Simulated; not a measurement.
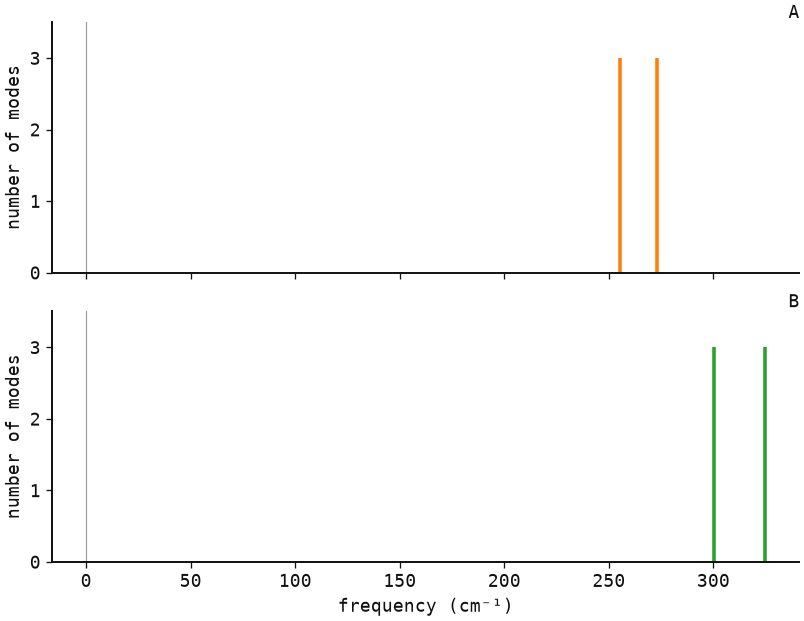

The figure compares two calculations of the zone-centre optical phonon frequencies (the three acoustic modes are left out). The first is for Al₂Cu, space group Fm-3m (No. 225).

The given structure:
```cif
data_structure
_symmetry_space_group_name_H-M 'P 1'
_symmetry_Int_Tables_number 1
_cell_length_a 3.9654
_cell_length_b 3.9654
_cell_length_c 3.9654
_cell_angle_alpha 120.000
_cell_angle_beta 120.000
_cell_angle_gamma 90.000
_cell_volume 44.09
loop_
_atom_site_label
_atom_site_type_symbol
_atom_site_fract_x
_atom_site_fract_y
_atom_site_fract_z
_atom_site_occupancy
Al1 Al 0.75000 0.25000 0.50000 1
Al2 Al 0.25000 0.75000 0.50000 1
Cu1 Cu 0.50000 0.50000 0.00000 1
```

How it was computed, with an electronic-structure code: harmonic phonon frequencies at the zone centre with atoms at rest in the given cell, without the long-range term of polar modes, the three translations left out, imaginary frequencies are negative; plane waves with PAW datasets, Γ-centred k mesh. Level: PBE, no spin polarisation.

wave cutoff 420 eV; k mesh 16×16×16; occupations Fermi–Dirac; smearing width 0.15 eV; pressure 11 GPa; phonon method linear response.

In the second, the cell is expanded by 9.8 % in volume, to 16.13 Å³/atom, with shape and atoms relaxed (pressure 0 GPa against 11). The second calculation uses k mesh 14×14×14.

Which of A and B is the second calculation, and what did the change do?

A. The highest mode falls from 324.9 to 273.0 cm⁻¹ (−16 %) and the lowest optical mode falls from 300.1 to 255.3 cm⁻¹ (−15 %). The shift of the highest mode amounts to a Grüneisen parameter of 1.87.

For 14.70 Å³/atom, limits of the calculation: metal sensitive to the k mesh.

For 16.13 Å³/atom, limits of the calculation: metal sensitive to the k mesh; structure snapped to symmetry.

Of two timed runs behind this (PBE phonon), the shorter took 40 s of wall time and the longer 68 s, on one thread of AMD EPYC 7R43 (Zen 3). Launch command: `dft run input.yaml --threads 1 --pin off --max-ram 3072MiB --backend cpu --events-out ev --progress --plain --runs-dir out`. The hosts were shared, so the times are rough. The program was a development build.
